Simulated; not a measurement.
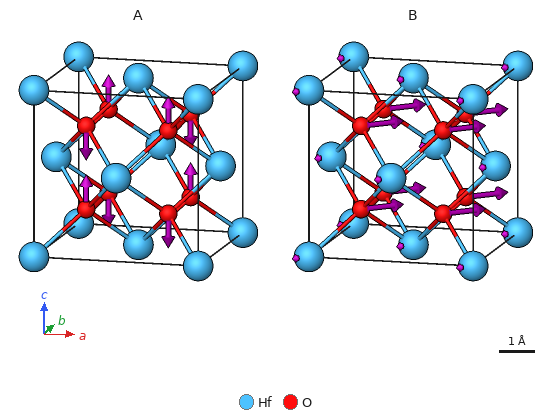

Modes of crystalline HfO₂ relaxed at 30 GPa, space group Fm-3m (No. 225), at the zone centre (one member of each degenerate set). The purple arrows are the displacements of the atoms (eigenvector over the root of the mass), of arbitrary overall length and sign. The picture is a ball-and-stick view of the conventional cell (4 times the calculation's cell), seen slightly off an axis. Lengths and directions refer to the drawn axes.

Method: DFT PBEsol, scalar-relativistic, plane waves, PAW.

Frequencies are those without the non-analytic (LO–TO) term.

Question: Which are infrared-active and which Raman-active?

Answer: A is T₂g, Raman-active by symmetry (666 cm⁻¹). B is T₁u, infrared-active by symmetry (328 cm⁻¹). The crystal has a centre of inversion, so no mode is both.

Timing: the PBEsol phonon run behind this took 28 s (wall time) on one thread of Intel Xeon Platinum 8488C (Sapphire Rapids), with a peak memory of 0.63 GiB. The host was shared, so the time is rough. The program was a development build.
